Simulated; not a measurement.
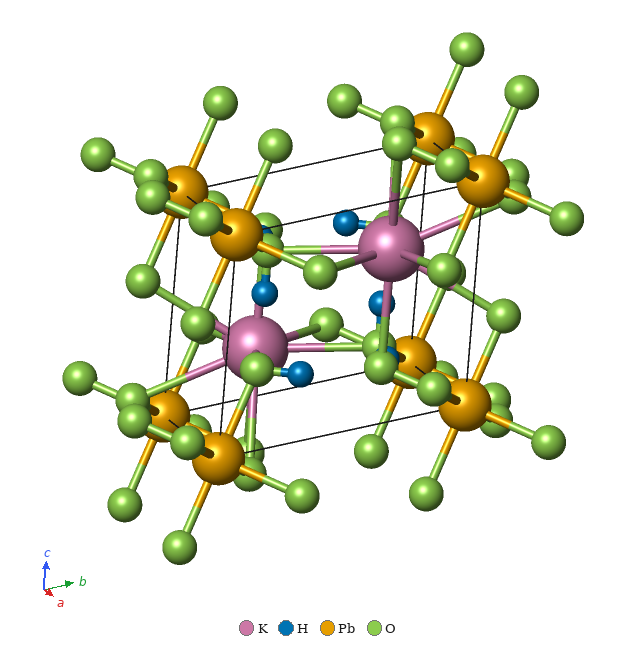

This ball-and-stick model is shown slightly off an axis. Lines trace the edges of the simulation cell. Some atoms of the next cells are drawn as well.

The input file of the run:
```yaml
crystal:
  lattice:
    - [3.3217595874, 1.917818792, 4.2731919172]
    - [-3.3217595874, 1.917818792, 4.2731919172]
    - [0.0, -3.8356375839, 4.2731919172]
  atoms:
    - { symbol: K, position: [0.7123500052, 0.7123500052, 0.7123500052] }
    - { symbol: K, position: [0.2876499948, 0.2876499948, 0.2876499948] }
    - { symbol: H, position: [0.1972182772, 0.6419749445, 0.7463153257] }
    - { symbol: H, position: [0.7463153257, 0.1972182772, 0.6419749445] }
    - { symbol: H, position: [0.6419749445, 0.7463153257, 0.1972182772] }
    - { symbol: H, position: [0.8027817228, 0.3580250555, 0.2536846743] }
    - { symbol: H, position: [0.2536846743, 0.8027817228, 0.3580250555] }
    - { symbol: H, position: [0.3580250555, 0.2536846743, 0.8027817228] }
    - { symbol: Pb, position: [0.0, 0.0, 0.0] }
    - { symbol: O, position: [0.2085452864, 0.8197188445, 0.6852127224] }
    - { symbol: O, position: [0.6852127224, 0.2085452864, 0.8197188445] }
    - { symbol: O, position: [0.8197188445, 0.6852127224, 0.2085452864] }
    - { symbol: O, position: [0.7914547136, 0.1802811555, 0.3147872776] }
    - { symbol: O, position: [0.3147872776, 0.7914547136, 0.1802811555] }
    - { symbol: O, position: [0.1802811555, 0.3147872776, 0.7914547136] }
kpoints:
  mp_grid: { grid: [6, 6, 6] }
  band_path:
    path:
      - [0.0, 0.0, 0.0]
      - [0.5, 0.5, 0.5]
      - [0.6990509366, 0.3009490634, 0.5]
      - [0.5, -0.3009490634, 0.3009490634]
      - [0.5, 0.0, 0.0]
      - [0.4004745317, -0.4004745317, 0.0]
      - [0.5995254683, 0.0, 0.4004745317]
      - [0.5, 0.0, 0.5]
    npoints: 1
hamiltonian:
  xc: r2scan
scf:
  occupations: { method: fixed }
  n_extra_bands: 7
output:
  forces: true
  stress: true
  eigenvalues: true
```

Run with an electronic-structure code, DFT, r2SCAN, plane waves, PAW and these settings: plane-wave cutoff 500 eV, 6×6×6 k-mesh, no spin polarisation.

Predict the gap.

A semiconductor at this level, with a gap of 2.80 eV, direct.

What pressure does the calculation give for this cell?

The computed pressure is 0.0 GPa, close to zero.

Origin of the cell: a structure listed in the Materials Project. Earlier steps of the study may have refined or changed the cell and positions. It was the input of a calculation with the program.

The r2SCAN single point behind this (15 atoms in its input) took 3.6 s of wall time on one NVIDIA H100 GPU, with 2 threads of AMD EPYC 7R13 (Zen 3). The host was shared with other jobs. The program was a development build.
